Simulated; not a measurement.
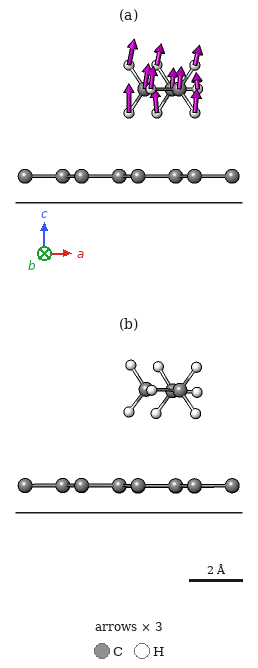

The structure of a slab of composition H$_{8}$C$_{35}$ (cut from the R-3m phase) before (top) and after (bottom) a constrained relaxation, at one scale. The purple arrows give the displacements, 3 times their true length.

A ball-and-stick model of the cell of the calculation, outlined in the plane, without the vacuum (origin shifted), seen along the b axis.

Case: 1 propane a cell, flat, over a hollow C-C site. The slab is the (0 0 1) face of C with propane on it. 1 atoms are held fixed.

Theory: DFT PBE+D3(BJ), scalar-relativistic, plane waves, PAW. Settings: plane-wave cutoff 420 eV; k-point mesh 2 × 2 × 1; occupations gaussian; smearing width 0.05 eV; no spin polarisation; dipole correction; atoms relaxed in a fixed cell; force threshold 0.04 eV/Å; at most 100 steps.

Question: Describe what moved and what it gained.

Answer: The largest move is that of an H atom, 0.38 Å along the normal (+c). By element the largest moves are H 0.38 Å, C 0.33 Å. The cell doesn't change. Near-neighbour distances that change, for instance: C–H 1.111 → 1.100 Å. Among the angles between lasting bonds that change: H–C–H 108.4° → 105.9°, C–C–H 109.5° → 111.7°. Over 4 geometry steps the energy falls by 0.124 eV per cell of the calculation. The largest force component goes from 0.55 to 0.036 eV/Å. The run may lie on a higher electronic state than the lowest, so the end point isn't shown to be the ground-state structure.

Time and hardware: the PBE+D3(BJ) relaxation behind this (43 atoms in its input) took 43 s (wall time) on 4 threads of Intel Xeon 6975P-C (Granite Rapids), with a peak memory of 3.9 GiB. Launch command: `dft run input.yaml --threads 4 --pin off --max-ram 10240MiB --backend cpu --events-out ev --progress --plain --runs-dir out`. The host was shared, and the program was a development build.
